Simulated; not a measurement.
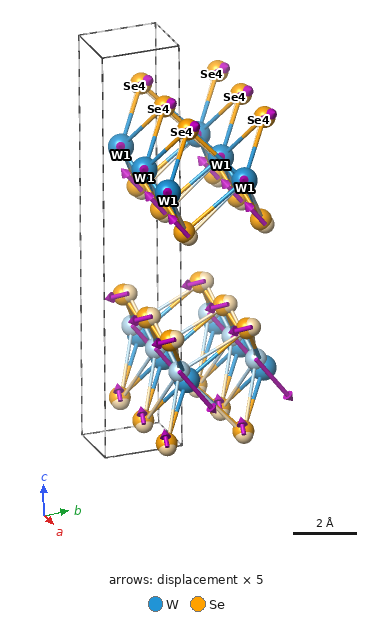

This is a relaxation of crystalline WSe$_{2}$ (set up in P1). The starting structure is drawn faded, the final one solid; purple arrows show the displacements, 5 times their true length.

A ball-and-stick model of the cell of the calculation, reduced to other axes, repeated 3 × 2 × 1 with one cell outlined, seen slightly off an axis. Lengths and directions refer to the drawn axes.

Case: all atoms moved at random, sigma 0.15 Å for each component, cell strained at random, sigma 0.03; relaxed back.

Method: DFT PBEsol, scalar-relativistic, plane waves, PAW.

Input file:
```yaml
crystal:
  lattice:
    - [3.2069502122, 0.1218101176, 0.0301554196]
    - [-1.4979844498, 2.7513804598, 0.0495869319]
    - [0.1218760288, 0.3017791025, 13.0691583129]
  atoms:
    - { symbol: W, position: [0.342174091, 0.6633225568, 0.2521091284] }
    - { symbol: W, position: [0.5746507162, 0.3132220876, 0.7264472552] }
    - { symbol: Se, position: [0.3918357215, 0.7438897458, 0.6155896349] }
    - { symbol: Se, position: [0.6820850503, 0.2943872671, 0.127691515] }
    - { symbol: Se, position: [0.3050745279, 0.6603301509, 0.8864311996] }
    - { symbol: Se, position: [0.7041798932, 0.3248481918, 0.391731267] }
basis:
  ecutwfc: 420
kpoints:
  mp_grid: { grid: [12, 12, 2] }
hamiltonian:
  xc: pbesol
scf:
  occupations: { method: gaussian, width: 0.05 }
output:
  forces: true
  stress: true
  eigenvalues: true
relax:
  adjacent_minimum: "off"
  f_tol: 0.01
  max_steps: 80
```

Run as
```bash
dft run input.yaml --threads 1 --pin off --max-ram 2560MiB --backend cpu --events-out ev --progress --plain --runs-dir out
```

### Atoms of which element are displaced furthest, and by how much?

Tungsten: up to 0.42 Å, against 0.23 Å for selenium.

### What did the optimiser do to the structure, and how much energy did it gain?

W2 moves most: 0.42 Å roughly along [0 3 −1]. By element the largest moves are W 0.42 Å, Se 0.23 Å. The cell doesn't change. Some distances before and after: W2–Se5 3.020 → 2.541 Å, W2–Se3 2.212 → 2.522 Å, W2–Se3 (another image) 2.209 → 2.487 Å, W2–Se5 (another image) 2.719 → 2.517 Å. Bond angles that change, for instance: Se3–W2–Se5 147.9° → 133.8°, W2–Se3–W2 90.3° → 77.4°, Se3–W2–Se3 90.3° → 77.4°. The space group (tolerance 0.01 Å) goes from P1 (No. 1) to P-1 (No. 2). Over 4 accepted moves (5 points after the start) the energy falls by 489 meV per atom. Largest force component: 9.8 eV/Å at the start, 0.0043 eV/Å at the end. 1 step only repeated the SCF at the same geometry.

Limits of the set-up: without a dispersion correction the spacing of layers or molecules that only dispersion holds together is unreliable.

Cost: the PBEsol relaxation behind this (6 atoms in its input) needed 9.3 min of wall time on one thread of Arm Neoverse V1, with a peak memory of 0.9 GiB. The host was shared, so the time is rough. The program was a development build.
